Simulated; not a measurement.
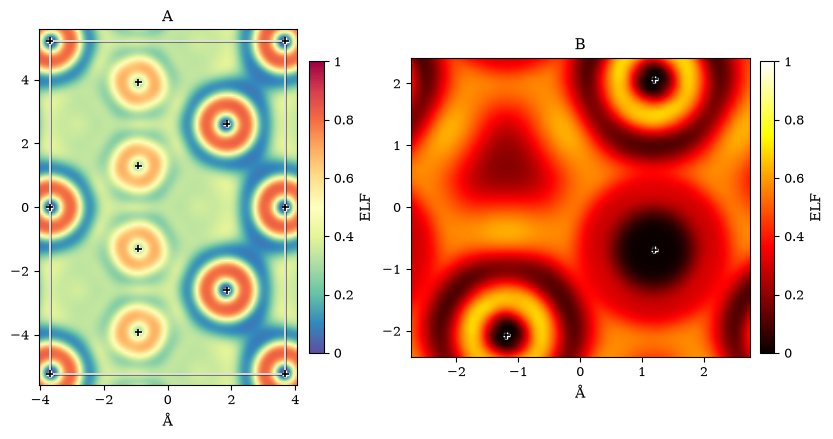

The ELF of 2 systems, each on a plane through atoms (crosses mark nuclei in the plane).

Level of theory: DFT r2SCAN, scalar-relativistic, plane waves, PAW.

System 1: Ti2Sn, the (001) plane of the conventional cell. Space group P6₃/mmc; changed on purpose from its base cell (biaxial strain in the a-b plane, c and atoms relaxed: +1.0 %); computed without spin polarisation.

```yaml
crystal:
  lattice:
    - [4.77775, 0.00000, 0.00000]
    - [-2.38887, 4.13765, 0.00000]
    - [0.00000, 0.00000, 5.59906]
  atoms:
    - { symbol: Ti, position: [0.33333, 0.66667, 0.75000] }
    - { symbol: Ti, position: [0.66667, 0.33333, 0.25000] }
    - { symbol: Ti, position: [0.00000, 0.00000, 0.00000] }
    - { symbol: Ti, position: [0.00000, 0.00000, 0.50000] }
    - { symbol: Sn, position: [0.33333, 0.66667, 0.25000] }
    - { symbol: Sn, position: [0.66667, 0.33333, 0.75000] }
```

System 2: ZrIr2, the (011) plane of the conventional cell. Space group Fd-3m; computed without spin polarisation.

```yaml
crystal:
  lattice:
    - [7.38461, 0.00000, 0.00000]
    - [0.00000, 7.38461, 0.00000]
    - [0.00000, 0.00000, 7.38461]
  atoms:
    - { symbol: Zr, position: [0.00000, 0.00000, 0.00000] }
    - { symbol: Zr, position: [0.50000, 0.50000, 0.00000] }
    - { symbol: Zr, position: [0.50000, 0.00000, 0.50000] }
    - { symbol: Zr, position: [0.00000, 0.50000, 0.50000] }
    - { symbol: Zr, position: [0.25000, 0.25000, 0.25000] }
    - { symbol: Zr, position: [0.75000, 0.75000, 0.25000] }
    - { symbol: Zr, position: [0.75000, 0.25000, 0.75000] }
    - { symbol: Zr, position: [0.25000, 0.75000, 0.75000] }
    - { symbol: Ir, position: [0.62500, 0.12500, 0.12500] }
    - { symbol: Ir, position: [0.12500, 0.62500, 0.12500] }
    - { symbol: Ir, position: [0.12500, 0.12500, 0.62500] }
    - { symbol: Ir, position: [0.62500, 0.62500, 0.62500] }
    - { symbol: Ir, position: [0.62500, 0.37500, 0.37500] }
    - { symbol: Ir, position: [0.12500, 0.87500, 0.37500] }
    - { symbol: Ir, position: [0.12500, 0.37500, 0.87500] }
    - { symbol: Ir, position: [0.62500, 0.87500, 0.87500] }
    - { symbol: Ir, position: [0.87500, 0.37500, 0.12500] }
    - { symbol: Ir, position: [0.37500, 0.87500, 0.12500] }
    - { symbol: Ir, position: [0.37500, 0.37500, 0.62500] }
    - { symbol: Ir, position: [0.87500, 0.87500, 0.62500] }
    - { symbol: Ir, position: [0.87500, 0.12500, 0.37500] }
    - { symbol: Ir, position: [0.37500, 0.62500, 0.37500] }
    - { symbol: Ir, position: [0.37500, 0.12500, 0.87500] }
    - { symbol: Ir, position: [0.87500, 0.62500, 0.87500] }
```

**Match each panel to its system.**

Panel A is system 2, ZrIr2: the plane holds Zr and Ir. Ir–Ir (2.61 Å): the ELF is about 0.35 at the midpoint. Panel B is system 1, Ti2Sn: the plane holds Ti and Sn. Ti–Sn (2.76 Å): the ELF is about 0.30 at the midpoint.

Of two timed runs behind this (r2SCAN cell relaxation; inputs of 6 atoms), the shorter took 90 s of wall time and the longer 92 s, on one thread of Arm Neoverse V2 or Intel Xeon 6975P-C (Granite Rapids). Launch command: `dft run input.yaml --threads 1 --pin off --max-ram 2560MiB --backend cpu --events-out ev --progress --plain --runs-dir out`. The hosts were shared, and the program was a development build.
